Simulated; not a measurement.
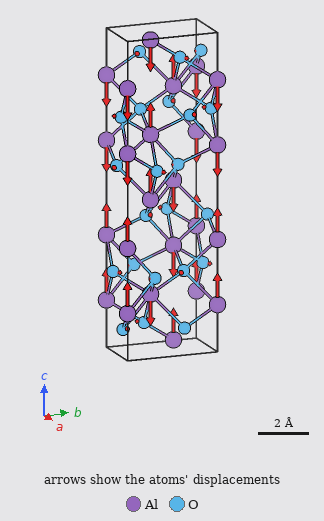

The lowest optical mode of a crystal of Al2O3, space group R-3c (No. 167), at the zone centre. The red arrows are the displacements of the atoms (eigenvector over the root of the mass), of arbitrary overall length and sign. The picture is a ball-and-stick view of the conventional cell (3 times the calculation's cell), seen slightly off an axis. Lengths and directions refer to the drawn axes.

Method: DFT PBEsol, scalar-relativistic, plane waves, PAW. (plane-wave cutoff 420 eV; k-point mesh 6 × 6 × 6; occupations fixed; no spin polarisation)

Frequencies are those without the non-analytic (LO–TO) term.

### Is this crystal at a minimum with respect to the drawn distortion?

Yes: this softest mode has a real frequency, and so have all others here. That speaks for this wave vector alone: the rest of the zone isn't judged here. This is the A₂g mode at 298 cm⁻¹, the lowest optical level, silent by symmetry (neither infrared- nor Raman-active). Atoms of one kind move against one another, with no net shift of any sublattice; the kinetic energy is shared as Al 97 %, O 3 %.

Timing: the PBEsol phonon run behind this took 2.2 min of wall time on 2 threads of Intel Xeon Platinum 8488C (Sapphire Rapids), with a peak memory of 1.5 GiB. Command: `dft run input.yaml --threads 2 --pin off --max-ram 7168MiB --backend cpu --events-out ev --progress --plain --runs-dir out`. The host was shared, so the time is rough. The program was a development build.
